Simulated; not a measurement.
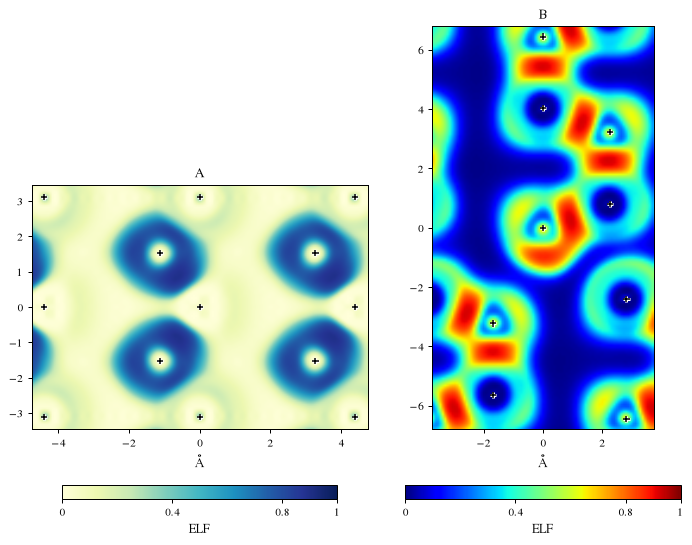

The electron localisation function of 2 systems, each on a plane through atoms (crosses mark nuclei in the plane).

Level of theory: DFT r2SCAN, scalar-relativistic, plane waves, PAW.

System 1: SiGe, the (010) plane of the conventional cell. Space group Cm; a cell that goes back to a database of computed crystals (as listed there, or changed since), not necessarily the ambient phase; not relaxed (largest force 0.6 eV/Å).

```cif
data_structure
_symmetry_space_group_name_H-M 'P 1'
_symmetry_Int_Tables_number 1
_cell_length_a 6.7627
_cell_length_b 3.9045
_cell_length_c 13.2057
_cell_angle_alpha 90.000
_cell_angle_beta 102.321
_cell_angle_gamma 90.000
_cell_volume 340.66
loop_
_atom_site_label
_atom_site_type_symbol
_atom_site_fract_x
_atom_site_fract_y
_atom_site_fract_z
_atom_site_occupancy
Si1 Si 0.37232 0.00000 0.09355 1
Si2 Si 0.87232 0.50000 0.09355 1
Si3 Si 0.08067 0.50000 0.59355 1
Si4 Si 0.58067 0.00000 0.59355 1
Si5 Si 0.01818 0.00000 0.84355 1
Si6 Si 0.51818 0.50000 0.84355 1
Si7 Si 0.30983 0.50000 0.34355 1
Si8 Si 0.80983 0.00000 0.34355 1
Ge1 Ge 0.21105 0.50000 0.90645 1
Ge2 Ge 0.71105 0.00000 0.90645 1
Ge3 Ge 0.00270 0.50000 0.40645 1
Ge4 Ge 0.50270 0.00000 0.40645 1
Ge5 Ge 0.44021 0.50000 0.65645 1
Ge6 Ge 0.94021 0.00000 0.65645 1
Ge7 Ge 0.23186 0.50000 0.15645 1
Ge8 Ge 0.73186 0.00000 0.15645 1
```

System 2: Al$_{3}$GaN$_{4}$, the (110) plane of the conventional cell. Space group P-43m; a cell that goes back to a database of computed crystals (as listed there, or changed since), not necessarily the ambient phase.

```cif
data_structure
_symmetry_space_group_name_H-M 'P 1'
_symmetry_Int_Tables_number 1
_cell_length_a 4.4012
_cell_length_b 4.4012
_cell_length_c 4.4012
_cell_angle_alpha 90.000
_cell_angle_beta 90.000
_cell_angle_gamma 90.000
_cell_volume 85.26
loop_
_atom_site_label
_atom_site_type_symbol
_atom_site_fract_x
_atom_site_fract_y
_atom_site_fract_z
_atom_site_occupancy
Al1 Al 0.50000 0.50000 0.00000 1
Al2 Al 0.50000 0.00000 0.50000 1
Al3 Al 0.00000 0.50000 0.50000 1
Ga1 Ga 0.00000 0.00000 0.00000 1
N1 N 0.74446 0.74446 0.25554 1
N2 N 0.74446 0.25554 0.74446 1
N3 N 0.25554 0.74446 0.74446 1
N4 N 0.25554 0.25554 0.25554 1
```

Question: Which map belongs to which system?

Answer: Panel A is system 2, Al$_{3}$GaN$_{4}$: the plane holds Al, Ga and N. Al–N (1.89 Å): the ELF peaks at about 0.90 between the atoms (a polar covalent bond). Panel B is system 1, SiGe: the plane holds Si and Ge. Si–Ge (2.40 Å): the ELF peaks at about 0.90 between the atoms.

Wall time of the runs with 8 atoms in the input: r2SCAN single point, 30 s on 2 threads of Intel Xeon Platinum 8488C (Sapphire Rapids); r2SCAN cell relaxation, 42 s on 2 threads of Intel Xeon Platinum 8259CL (Skylake/Cascade Lake). Launch command: `dft run input.yaml --threads 2 --pin off --max-ram 5120MiB --backend cpu --events-out ev --progress --plain --runs-dir out`. The times give a sense of scale, and aren't a controlled comparison. The hosts were shared, so the times are rough. The program was a development build.
